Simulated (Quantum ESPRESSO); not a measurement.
**InSe: band-structure run (part 2 of 3)**

The same run, continued: InSe (R3m, 4 atoms in the cell); Kohn-Sham DFT of a periodic cell, LDA, GBRV 1.5 LDA, no spin polarisation (Quantum ESPRESSO 7.5); cutoff 761.92 eV, 8×8×8 k-mesh, fermi-dirac of 0.05 eV. The structure derives from an entry of the Crystallography Open Database.

Geometry of the input (Å; fractional positions):
```
2.0000  1.1547  8.4400
-2.0000  1.1547  8.4400
0.0000  -2.3094  8.4400
In 0.8886  0.8886  0.8886
In 0.0000  0.0000  0.0000
Se 0.1719  0.1719  0.1719
Se 0.3835  0.3835  0.3835
```

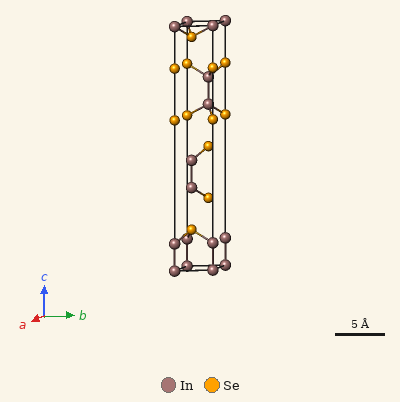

Figure 1. The structure as given in the input (ball-and-stick view of the cell 3 times as large as that of the calculation, set on its symmetry axes, seen slightly off an axis). An atom can appear more than once, as a periodic image.

## The program's output, continued
```
    -8.8430  -8.7417  -8.6487  -8.5362  -8.4566  -8.4116  -8.3999  -8.3301
    -8.2830  -8.1400  -6.6944  -6.4535  -0.1240   0.9537   2.2763   3.3849
     3.5278   3.9455   4.9016   7.9841   8.2278   9.7232  10.1591  10.3861
    11.7290  12.6728  13.0207

          k =-0.1323 0.6874-0.0627 (  5595 PWs)   bands (ev):

    -8.8942  -8.7992  -8.6439  -8.5397  -8.4614  -8.3956  -8.3833  -8.3343
    -8.2850  -8.1185  -6.3330  -6.1707  -0.4271   0.3917   2.4861   3.0010
     3.2517   3.8883   4.3912   7.6267   8.1564   9.6130  10.0721  10.2917
    11.6004  12.7005  13.4423

          k =-0.1323 0.5347-0.0418 (  5596 PWs)   bands (ev):

    -8.8953  -8.7980  -8.6441  -8.5397  -8.4614  -8.3956  -8.3833  -8.3342
    -8.2850  -8.1185  -6.3412  -6.1622  -0.3987   0.3567   2.3897   3.0627
     3.2062   3.9602   4.5041   7.5787   8.0269   9.6282   9.9572  10.3460
    11.5648  12.9974  13.4404

          k =-0.1323 0.3819-0.0209 (  5582 PWs)   bands (ev):

    -8.8452  -8.7389  -8.6492  -8.5362  -8.4566  -8.4116  -8.3999  -8.3298
    -8.2829  -8.1400  -6.7084  -6.4384  -0.0906   0.8810   2.2099   3.4381
     3.5050   4.1234   4.9213   7.8935   8.0652   9.7128  10.0872  10.4790
    11.7722  12.6633  12.9190

          k =-0.1323 0.2291 0.0000 (  5577 PWs)   bands (ev):

    -8.7665  -8.6447  -8.6380  -8.5338  -8.4500  -8.4350  -8.4208  -8.3223
    -8.2788  -8.1782  -7.1544  -6.8147  -0.1228   1.6530   2.8028   4.0615
     4.1004   4.1750   4.9465   8.0636   8.7773   9.3626  10.4464  10.6013
    11.0919  12.5473  12.7620

          k =-0.2646-0.1528 0.0836 (  5564 PWs)   bands (ev):

    -8.7891  -8.6781  -8.6468  -8.5315  -8.4556  -8.4248  -8.4111  -8.3282
    -8.2783  -8.1653  -7.0083  -6.7284  -0.0480   1.3463   2.5085   3.7833
     3.9980   4.3274   5.1778   7.6531   8.0907   9.9493  10.2177  10.5710
    12.2557  12.3469  12.6372

          k =-0.2646-0.3055 0.1045 (  5589 PWs)   bands (ev):

    -8.8403  -8.7449  -8.6483  -8.5364  -8.4566  -8.4115  -8.3999  -8.3307
    -8.2828  -8.1400  -6.6819  -6.4667  -0.0839   0.8769   2.3275   3.3107
     3.6597   3.8072   5.0561   7.8753   8.1421   9.6594  10.2205  10.3657
    11.8241  12.5580  13.0528

          k =-0.2646 0.7638-0.0418 (  5593 PWs)   bands (ev):

    -8.8830  -8.7971  -8.6439  -8.5475  -8.4502  -8.4033  -8.3969  -8.3253
    -8.2918  -8.1207  -6.3222  -6.1880  -0.2783   0.5187   2.4473   2.6835
     2.8686   3.8996   4.5462   8.0637   8.1780   9.2744  10.4549  10.9645
    11.8163  12.4603  12.8977

          k =-0.2646 0.6110-0.0209 (  5606 PWs)   bands (ev):

    -8.9002  -8.8143  -8.6414  -8.5529  -8.4454  -8.4009  -8.3974  -8.3199
    -8.2978  -8.1141  -6.1642  -6.0607  -0.3672   0.3669   2.1290   2.3762
     3.1389   3.8714   4.3441   7.8534   8.2309   9.1725  10.1731  11.2305
    11.9707  12.8861  13.6484

          k =-0.2646 0.4583 0.0000 (  5597 PWs)   bands (ev):

    -8.8869  -8.7925  -8.6444  -8.5474  -8.4501  -8.4033  -8.3969  -8.3247
    -8.2919  -8.1206  -6.3485  -6.1609  -0.2371   0.4761   2.4662   2.5974
     2.7089   4.1196   4.7181   7.9116   8.3705   8.8720  10.2403  11.0621
    12.0558  12.4113  13.1638

          k =-0.3969-0.2291 0.1254 (  5575 PWs)   bands (ev):

    -8.8660  -8.7770  -8.6460  -8.5315  -8.4659  -8.3979  -8.3843  -8.3394
    -8.2796  -8.1294  -6.5227  -6.3649  -0.2274   0.5012   2.3009   3.5554
     3.6170   4.0404   4.8380   7.2433   7.7374   9.4415   9.8254  10.4164
    12.5234  12.9003  13.5169

          k =-0.3969 0.8402-0.0209 (  5600 PWs)   bands (ev):

    -8.8880  -8.8061  -8.6433  -8.5401  -8.4613  -8.3954  -8.3833  -8.3352
    -8.2846  -8.1187  -6.2915  -6.2129  -0.3688   0.2862   2.4938   3.1213
     3.3673   3.6516   4.5345   7.4917   8.0172   9.4616  10.0131  10.0975
    12.2506  13.2229  13.5979

          k =-0.3969 0.6874 0.0000 (  5615 PWs)   bands (ev):

    -8.8970  -8.8178  -8.6411  -8.5531  -8.4454  -8.4008  -8.3973  -8.3205
    -8.2974  -8.1142  -6.1266  -6.0985  -0.3558   0.3333   2.0384   2.4943
     3.5101   3.5733   4.2520   7.7338   8.0219   9.5198  10.4311  11.1347
    11.8000  13.0413  13.5896

          k = 0.5292 0.3055-0.1672 (  5580 PWs)   bands (ev):

    -8.8945  -8.8129  -8.6430  -8.5323  -8.4700  -8.3872  -8.3723  -8.3437
    -8.2796  -8.1166  -6.2555  -6.2427  -0.4733   0.1328   2.7271   3.3070
     3.4736   3.9301   4.4558   7.0067   7.8676   9.1596   9.5017  10.3181
    12.9523  13.0834  13.6710

          k =-0.0000 0.0000 0.0627 (  5552 PWs)   bands (ev):

    -8.7165  -8.5390  -8.5390  -8.4637  -8.4637  -8.4407  -8.4407  -8.2922
    -8.2746  -8.2746  -7.6251  -7.2412  -0.3498   2.3114   4.5889   4.6711
     4.6711   4.7966   4.7966   7.3852   7.9192  10.2741  10.2741  11.1157
    11.3866  11.3866  13.4191

          k =-0.0000-0.1528 0.0836 (  5561 PWs)   bands (ev):

    -8.7245  -8.5993  -8.5457  -8.5355  -8.4523  -8.4450  -8.4333  -8.3144
    -8.2759  -8.2194  -7.4321  -7.0983  -0.2244   2.0671   3.6802   4.1231
     4.4872   4.6115   5.1306   7.7422   8.6075   9.6019  10.4057  10.6389
    11.5573  11.7799  13.0644

          k =-0.0000-0.3055 0.1045 (  5561 PWs)   bands (ev):

    -8.7888  -8.6789  -8.6466  -8.5313  -8.4556  -8.4249  -8.4111  -8.3281
    -8.2784  -8.1652  -7.0005  -6.7371  -0.0805   1.4788   2.5029   3.6109
     4.0875   4.2268   5.1112   7.8523   8.2621   9.8606  10.0474  10.6469
    12.3238  12.3323  12.7625

          k = 0.0000 0.7638-0.0418 (  5578 PWs)   bands (ev):

    -8.8698  -8.7728  -8.6465  -8.5312  -8.4659  -8.3981  -8.3843  -8.3386
    -8.2799  -8.1293  -6.5374  -6.3498  -0.3280   0.6672   2.3184   3.5414
     3.7383   3.8989   4.5208   7.3978   7.9628   9.6257   9.9610  10.7005
    12.4039  12.4464  13.0262

          k = 0.0000 0.6110-0.0209 (  5587 PWs)   bands (ev):

    -8.9020  -8.8045  -8.6438  -8.5319  -8.4701  -8.3874  -8.3723  -8.3427
    -8.2799  -8.1163  -6.3272  -6.1703  -0.5276   0.2315   2.5058   3.5836
     3.5922   3.7890   4.2636   7.1743   7.7090   9.4351   9.8690  10.6577
    12.3761  12.4006  12.8067

          k = 0.0000 0.4583 0.0000 (  5576 PWs)   bands (ev):

    -8.8730  -8.7688  -8.6470  -8.5312  -8.4659  -8.3981  -8.3843  -8.3383
    -8.2798  -8.1293  -6.5620  -6.3239  -0.2351   0.5277   2.1038   3.7054
     3.9099   3.9352   4.7112   7.2548   7.5937   9.4702  10.0637  10.6529
    12.4065  12.4726  13.1843

          k = 0.0000 0.3055 0.0209 (  5562 PWs)   bands (ev):

    -8.7920  -8.6734  -8.6483  -8.5314  -8.4556  -8.4248  -8.4110  -8.3275
    -8.2784  -8.1654  -7.0270  -6.7080  -0.0771   1.3623   2.4653   4.0194
     4.0413   4.2773   4.9661   7.8148   7.9591   9.9155  10.1980  10.6392
    12.2792  12.3216  12.4842

          k =-0.1323-0.0764 0.1045 (  5561 PWs)   bands (ev):

    -8.7241  -8.5983  -8.5473  -8.5357  -8.4522  -8.4450  -8.4333  -8.3152
    -8.2758  -8.2194  -7.4193  -7.1120  -0.1893   1.9832   3.6834   4.1203
     4.4222   4.6824   5.2551   7.5837   8.6145   9.5922  10.4371  10.9017
    11.4428  11.6885  13.2353

          k =-0.1323-0.2291 0.1254 (  5567 PWs)   bands (ev):

    -8.7617  -8.6504  -8.6379  -8.5339  -8.4501  -8.4349  -8.4208  -8.3237
    -8.2787  -8.1780  -7.1106  -6.8626  -0.0553   1.6411   2.8571   3.6520
     3.9976   4.2162   5.3507   7.9530   8.8966   9.4136  10.3710  10.5690
    11.2509  12.5827  12.8327

          k =-0.1323 0.8402-0.0209 (  5590 PWs)   bands (ev):

    -8.8386  -8.7473  -8.6479  -8.5363  -8.4566  -8.4116  -8.3999  -8.3308
    -8.2829  -8.1400  -6.6646  -6.4851  -0.1513   1.0209   2.4363   3.2441
     3.5951   3.6759   4.9148   8.1448   8.3234   9.7886  10.1240  10.3936
    11.6628  12.7121  12.8412

          k =-0.1323 0.6874 0.0000 (  5610 PWs)   bands (ev):

    -8.8914  -8.8024  -8.6436  -8.5398  -8.4614  -8.3955  -8.3833  -8.3347
    -8.2849  -8.1186  -6.3129  -6.1913  -0.4392   0.3967   2.5949   2.9854
     3.3176   3.7630   4.2900   7.7845   8.0686   9.7427   9.8393  10.3466
    11.7919  12.7027  13.4079

          k =-0.1323 0.5347 0.0209 (  5598 PWs)   bands (ev):

    -8.8940  -8.7993  -8.6439  -8.5398  -8.4614  -8.3955  -8.3833  -8.3344
    -8.2849  -8.1185  -6.3361  -6.1674  -0.3679   0.3092   2.3635   3.0630
     3.2528   3.9622   4.5635   7.6590   7.7865   9.6719   9.7964  10.3094
    11.8102  13.1235  13.5992

          k =-0.1323 0.3819 0.0418 (  5584 PWs)   bands (ev):

    -8.8442  -8.7401  -8.6490  -8.5363  -8.4566  -8.4116  -8.3999  -8.3301
    -8.2829  -8.1400  -6.7039  -6.4431  -0.0727   0.8483   2.2288   3.3665
     3.5975   4.0600   4.9975   7.8647   8.0147   9.6710  10.1246  10.4672
    11.8586  12.5365  12.9758

          k =-0.2646-0.1528 0.1463 (  5567 PWs)   bands (ev):

    -8.7845  -8.6848  -8.6451  -8.5316  -8.4556  -8.4247  -8.4111  -8.3292
    -8.2782  -8.1652  -6.9718  -6.7678  -0.0204   1.3776   2.5922   3.4400
     3.9740   4.3566   5.3554   7.6345   8.2162  10.0202  10.1183  10.5112
    12.2675  12.4273  12.8486

          k =-0.2646 0.9166 0.0000 (  5589 PWs)   bands (ev):

    -8.8355  -8.7508  -8.6474  -8.5365  -8.4566  -8.4115  -8.3998  -8.3313
    -8.2827  -8.1400  -6.6468  -6.5036  -0.1149   0.9466   2.5036   3.2563
     3.4662   3.7159   5.0467   7.9804   8.2918   9.7443  10.2077  10.3356
    11.6599  12.6391  13.0962

          k =-0.2646 0.7638 0.0209 (  5595 PWs)   bands (ev):

    -8.8799  -8.8005  -8.6436  -8.5476  -8.4502  -8.4032  -8.3968  -8.3256
    -8.2917  -8.1207  -6.2937  -6.2171  -0.3046   0.5459   2.4108   2.7983
     3.0409   3.6338   4.4578   7.9188   8.3567   9.5933  10.5356  10.9178
    11.4204  12.6332  12.8788

          k =-0.2646 0.6110 0.0418 (  5609 PWs)   bands (ev):

    -8.8989  -8.8157  -8.6413  -8.5530  -8.4454  -8.4009  -8.3974  -8.3201
    -8.2976  -8.1142  -6.1531  -6.0719  -0.3626   0.3532   2.0845   2.4336
     3.2137   3.8621   4.2670   7.7170   8.2853   9.2754  10.1773  11.2234
    12.0572  12.9166  13.5075

          k =-0.2646 0.4583 0.0627 (  5595 PWs)   bands (ev):

    -8.8858  -8.7938  -8.6443  -8.5474  -8.4501  -8.4033  -8.3969  -8.3249
    -8.2919  -8.1206  -6.3417  -6.1680  -0.2497   0.4892   2.4814   2.5828
     2.7676   4.0654   4.6623   7.9731   8.2851   8.9877  10.3139  11.0316
    12.0794  12.3380  13.0754

          k = 0.6615 0.3819-0.1463 (  5581 PWs)   bands (ev):

    -8.8624  -8.7812  -8.6455  -8.5316  -8.4658  -8.3979  -8.3843  -8.3398
    -8.2796  -8.1294  -6.4879  -6.4008  -0.2774   0.5697   2.5300   3.2427
     3.6105   4.0487   4.7310   7.3819   7.9256   9.3793   9.8060  10.3915
    12.7621  12.9562  13.3566

          k = 0.6615 0.2291-0.1254 (  5599 PWs)   bands (ev):

    -8.8867  -8.8076  -8.6431  -8.5401  -8.4613  -8.3954  -8.3833  -8.3353
    -8.2846  -8.1187  -6.2637  -6.2410  -0.4009   0.3252   2.5717   3.2344
     3.3425   3.4882   4.4218   7.6125   8.0602   9.4895  10.0327  10.1151
    12.1666  13.2366  13.5599

          k = 0.6615 0.0764-0.1045 (  5621 PWs)   bands (ev):

    -8.8976  -8.8172  -8.6411  -8.5531  -8.4454  -8.4008  -8.3974  -8.3204
    -8.2975  -8.1142  -6.1375  -6.0876  -0.3578   0.3392   2.0509   2.4776
     3.3536   3.7360   4.2475   7.6884   8.1546   9.4245  10.3337  11.1700
    11.9345  12.9454  13.5825

          k = 0.6615-0.0764-0.0836 (  5618 PWs)   bands (ev):

    -8.9007  -8.8137  -8.6415  -8.5529  -8.4454  -8.4009  -8.3974  -8.3198
    -8.2978  -8.1141  -6.1681  -6.0567  -0.3690   0.3725   2.1557   2.3427
     3.1194   3.8539   4.3887   7.9653   8.1461   9.1066  10.2461  11.2021
    11.9146  12.8075  13.8675

          k = 0.5292 0.3055-0.1045 (  5592 PWs)   bands (ev):

    -8.8959  -8.8114  -8.6432  -8.5322  -8.4700  -8.3872  -8.3723  -8.3436
    -8.2797  -8.1165  -6.2821  -6.2161  -0.4839   0.1512   2.6644   3.3972
     3.4884   3.9115   4.3912   7.1209   7.7392   9.2053   9.5965  10.3669
    12.7372  12.9659  13.5941

          k = 0.5292 0.1528-0.0836 (  5587 PWs)   bands (ev):

    -8.8911  -8.8026  -8.6436  -8.5400  -8.4613  -8.3955  -8.3833  -8.3348
    -8.2847  -8.1186  -6.3186  -6.1853  -0.3542   0.2786   2.4095   3.0588
     3.3293   3.8471   4.5816   7.5414   7.8704   9.5121   9.9428  10.1669
    12.1491  13.0538  13.7209

          k = 0.3969 0.2291-0.0627 (  5577 PWs)   bands (ev):

    -8.8703  -8.7719  -8.6466  -8.5314  -8.4659  -8.3980  -8.3843  -8.3388
    -8.2797  -8.1294  -6.5495  -6.3369  -0.2073   0.4808   2.1537   3.6506
     3.8039   3.9991   4.8279   7.2712   7.5178   9.4443   9.9803  10.5176
    12.3646  12.7037  13.4408

          k =-0.0000 0.0000 0.1254 (  5516 PWs)   bands (ev):

    -8.7162  -8.5391  -8.5391  -8.4636  -8.4636  -8.4407  -8.4407  -8.2972
    -8.2746  -8.2746  -7.5830  -7.2843  -0.2398   1.9948   4.6440   4.6440
     4.8262   4.8262   5.0184   7.0506   7.9481  10.2430  10.2430  11.2877
    11.4324  11.4324  13.5892

          k =-0.0000-0.1528 0.1463 (  5554 PWs)   bands (ev):

    -8.7235  -8.5965  -8.5504  -8.5356  -8.4522  -8.4450  -8.4334  -8.3163
    -8.2758  -8.2195  -7.3884  -7.1449  -0.1218   1.8629   3.7233   3.9949
     4.4552   4.6465   5.4867   7.4855   8.6157   9.6376  10.3676  10.6578
    11.7540  11.8358  13.1392

          k = 0.0000 0.9166 0.0000 (  5571 PWs)   bands (ev):

    -8.7842  -8.6856  -8.6450  -8.5314  -8.4556  -8.4248  -8.4111  -8.3291
    -8.2784  -8.1651  -6.9606  -6.7798  -0.0545   1.5220   2.5971   3.2698
     4.0404   4.2789   5.2537   7.8779   8.3762   9.7816  10.0840  10.5825
    12.4103  12.4155  12.8251

          k = 0.0000 0.7638 0.0209 (  5579 PWs)   bands (ev):

    -8.8654  -8.7780  -8.6458  -8.5313  -8.4659  -8.3980  -8.3843  -8.3393
    -8.2798  -8.1294  -6.5052  -6.3833  -0.3417   0.6798   2.5619   3.2095
     3.6784   3.9665   4.5190   7.5918   7.9371   9.5072   9.9857  10.5739
    12.5129  12.6144  13.0371

          k = 0.0000 0.6110 0.0418 (  5594 PWs)   bands (ev):

    -8.8991  -8.8078  -8.6435  -8.5321  -8.4700  -8.3873  -8.3723  -8.3431
    -8.2798  -8.1164  -6.3091  -6.1887  -0.5071   0.1930   2.5660   3.5305
     3.5397   3.8600   4.2822   7.3288   7.5306   9.3082   9.7750  10.4982
    12.4875  12.6876  13.1333

          k =-0.1323-0.0764 0.1672 (  5539 PWs)   bands (ev):

    -8.7231  -8.5952  -8.5522  -8.5357  -8.4521  -8.4450  -8.4334  -8.3170
    -8.2757  -8.2196  -7.3701  -7.1640  -0.0808   1.7784   3.7292   3.9951
     4.4046   4.7029   5.6275   7.3124   8.6158   9.6187  10.3957  10.9068
    11.6463  11.7468  13.4777

          k =-0.1323 0.9929 0.0209 (  5575 PWs)   bands (ev):

    -8.7581  -8.6545  -8.6380  -8.5340  -8.4501  -8.4349  -8.4207  -8.3247
    -8.2787  -8.1779  -7.0651  -6.9111  -0.0049   1.6328   2.9163   3.3959
     3.9624   4.2521   5.5295   7.9147   8.9067   9.5092  10.3575  10.4949
    11.3283  12.6880  12.8400

          k =-0.1323 0.8402 0.0418 (  5584 PWs)   bands (ev):

    -8.8341  -8.7526  -8.6472  -8.5364  -8.4566  -8.4115  -8.3998  -8.3313
    -8.2828  -8.1400  -6.6270  -6.5242  -0.1593   1.0449   2.6879   3.0265
     3.4509   3.6742   4.9466   8.2386   8.3367   9.8755  10.0894  10.4053
    11.5609  12.6240  12.9341

          k =-0.1323 0.6874 0.0627 (  5595 PWs)   bands (ev):

    -8.8882  -8.8059  -8.6432  -8.5399  -8.4613  -8.3955  -8.3833  -8.3351
    -8.2847  -8.1186  -6.2842  -6.2204  -0.4292   0.3701   2.6183   3.1029
     3.3727   3.5622   4.3104   7.8265   7.9815   9.5940   9.9591  10.2280
    12.0170  12.9379  13.5022

          k = 0.7938 0.4583-0.1254 (  5584 PWs)   bands (ev):

    -8.7808  -8.6899  -8.6442  -8.5316  -8.4556  -8.4247  -8.4111  -8.3298
    -8.2782  -8.1651  -6.9283  -6.8135  -0.0117   1.4457   2.7117   3.1209
     3.9738   4.3571   5.4038   7.7449   8.3088   9.9450  10.0955  10.4913
    12.3363  12.4779  12.9440

          k = 0.7938 0.3055-0.1045 (  5584 PWs)   bands (ev):

    -8.8328  -8.7541  -8.6470  -8.5365  -8.4566  -8.4115  -8.3998  -8.3316
    -8.2827  -8.1400  -6.6137  -6.5379  -0.1451   1.0147   2.7459   3.0127
     3.3705   3.7100   4.9971   8.1286   8.3661   9.8519  10.1575  10.3479
    11.5472  12.6062  13.1092

          k = 0.7938 0.1528-0.0836 (  5612 PWs)   bands (ev):

    -8.8786  -8.8020  -8.6434  -8.5477  -8.4502  -8.4032  -8.3968  -8.3258
    -8.2916  -8.1208  -6.2701  -6.2409  -0.3150   0.5565   2.3980   2.8307
     3.2976   3.3464   4.4289   7.8563   8.4483   9.7489  10.5369  10.9207
    11.2293  12.6377  12.9851

          k = 0.6615 0.3819-0.0836 (  5568 PWs)   bands (ev):

    -8.8621  -8.7816  -8.6454  -8.5315  -8.4658  -8.3979  -8.3843  -8.3397
    -8.2797  -8.1294  -6.4738  -6.4152  -0.3225   0.6411   2.7642   2.9761
     3.6321   4.0219   4.5978   7.5805   7.9471   9.3696   9.9236  10.4512
    12.7301  12.8393  13.1787

          k =-0.0000 0.0000 0.1881 (  5525 PWs)   bands (ev):

    -8.7160  -8.5392  -8.5392  -8.4636  -8.4636  -8.4407  -8.4407  -8.3021
    -8.2745  -8.2745  -7.5236  -7.3449  -0.1085   1.7022   4.6237   4.6237
     4.8488   4.8488   5.5371   6.6071   7.9580  10.2139  10.2139  11.4664
    11.4763  11.4763  13.7746

          k =-0.0000 1.0693 0.0418 (  5545 PWs)   bands (ev):

    -8.7226  -8.5937  -8.5547  -8.5357  -8.4522  -8.4450  -8.4334  -8.3177
    -8.2758  -8.2196  -7.3346  -7.2010  -0.0253   1.6887   3.7500   3.9361
     4.4234   4.6822   5.7875   7.2254   8.6131   9.6529  10.3496  10.7400
    11.8485  11.8695  13.2837

          k =-0.0000 0.9166 0.0627 (  5577 PWs)   bands (ev):

    -8.7807  -8.6902  -8.6441  -8.5315  -8.4556  -8.4247  -8.4111  -8.3298
    -8.2783  -8.1651  -6.9198  -6.8224  -0.0263   1.5095   2.7398   3.0248
     3.9975   4.3287   5.3552   7.8585   8.3714   9.8049  10.1184  10.5197
    12.4197  12.4724  12.8839

          k = 0.9261 0.5347-0.1045 (  5544 PWs)   bands (ev):

    -8.7225  -8.5930  -8.5556  -8.5358  -8.4521  -8.4450  -8.4334  -8.3180
    -8.2757  -8.2196  -7.3202  -7.2157  -0.0058   1.6525   3.7546   3.9344
     4.4051   4.7029   5.8615   7.1388   8.6121   9.6426  10.3604  10.8414
    11.8122  11.8211  13.5235

          k = 0.9261 0.3819-0.0836 (  5582 PWs)   bands (ev):

    -8.7565  -8.6563  -8.6380  -8.5340  -8.4501  -8.4349  -8.4207  -8.3251
    -8.2787  -8.1778  -7.0337  -6.9436   0.0167   1.6294   2.9572   3.2825
     3.9508   4.2645   5.5916   7.9058   8.8999   9.5597  10.3973  10.4165
    11.3463  12.7040  12.9244

          k = 0.0000 0.0000-0.2508 (  5570 PWs)   bands (ev):

    -8.7160  -8.5392  -8.5392  -8.4636  -8.4636  -8.4407  -8.4407  -8.3040
    -8.2745  -8.2745  -7.4805  -7.3885  -0.0447   1.5800   4.6164   4.6164
     4.8571   4.8571   5.9867   6.1842   7.9596  10.2024  10.2024  11.4939
    11.4939  11.5434  13.8588

     the Fermi energy is     6.1001 ev

!    total energy              =    -352.74436040 Ry
     estimated scf accuracy    <          3.6E-10 Ry
     smearing contrib. (-TS)   =      -0.00001624 Ry
     internal energy E=F+TS    =    -352.74434416 Ry

     The total energy is F=E-TS. E is the sum of the following terms:
     one-electron contribution =    -138.53963460 Ry
     hartree contribution      =      93.53655409 Ry
     xc contribution           =    -132.96294739 Ry
     ewald contribution        =    -174.77831626 Ry

     convergence has been achieved in  11 iterations

     Forces acting on atoms (cartesian axes, Ry/au):

     atom    1 type  1   force =    -0.00000000   -0.00000000    0.00959672
     atom    2 type  1   force =     0.00000000   -0.00000000   -0.00892880
     atom    3 type  2   force =    -0.00000000   -0.00000000    0.00216450
     atom    4 type  2   force =     0.00000000    0.00000000   -0.00283242

     Total force =     0.013584     Total SCF correction =     0.000151

     Computing stress (Cartesian axis) and pressure

          total   stress  (Ry/bohr**3)                   (kbar)     P=      -16.28
  -0.00008294  -0.00000000  -0.00000000          -12.20       -0.00       -0.00
  -0.00000000  -0.00008294  -0.00000000           -0.00      -12.20       -0.00
   0.00000000  -0.00000000  -0.00016615            0.00       -0.00      -24.44

=------------------------------------------------------------------------------=
   JOB DONE.
=------------------------------------------------------------------------------=
```

The LDA band structure behind this (4 atoms in its input) took 9.8 min of wall time on 2 MPI ranks of Intel Xeon 6975P-C (Granite Rapids). The host was shared, so the time is rough.
